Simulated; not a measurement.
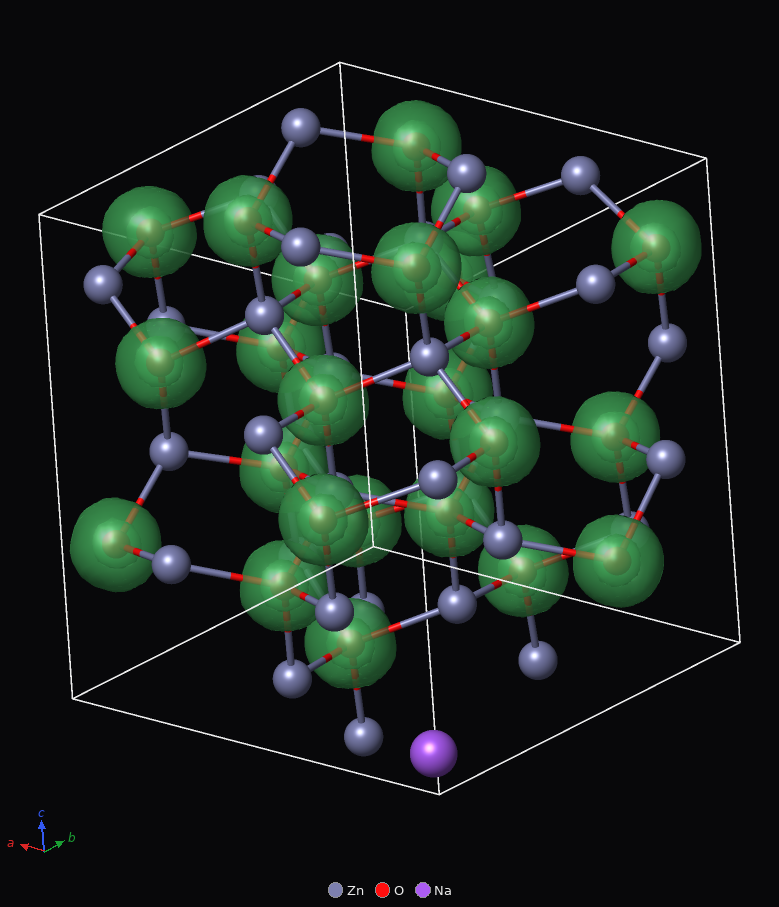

The picture shows: NaZn$_{24}$O$_{24}$ (cell with a defect). Isosurface of the electron localisation function at 0.75 (green), seen at an oblique angle. Only the valence region is drawn (cores and ρ < 0.01 e/Å³ removed). Sticks mark near contacts.

Spin-polarised.

All numbers below come from DFT PBE, scalar-relativistic, plane waves, PAW.

In a PAW calculation such maps are meaningful between the atoms, not at the nuclei.

**What do the ELF domains correspond to?**

The surface consists of 24 regions wrapped around O (the valence shell of each), counted in one cell of 49 atoms. Regions shared between cells count once. Along the contacts the grid gives the following. Zn–O (1.90 Å): the ELF peaks at about 0.80 in the valence shell of O, 0.6 Å from its nucleus, and is about 0.30 at the midpoint: no shared electron pair shows on this line. Na–O (2.17 Å): the ELF peaks at about 0.80 in the valence shell of O, 0.6 Å from its nucleus, and is about 0.10 at the midpoint: no localised pair shows between them.

**Does the calculation make it a metal, or give it a gap?**

It has no gap at the Fermi level in this calculation.

Cost: a run of the PBE relaxation behind this (49 atoms in its input) took 4.8 min on 4 threads of Arm Neoverse V1, with a peak memory of 3.2 GiB. Command: `dft run input.yaml --threads 4 --pin off --max-ram 6144MiB --backend cpu --events-out ev --progress --plain --runs-dir out`. The host was shared with other jobs. The program was a development build.
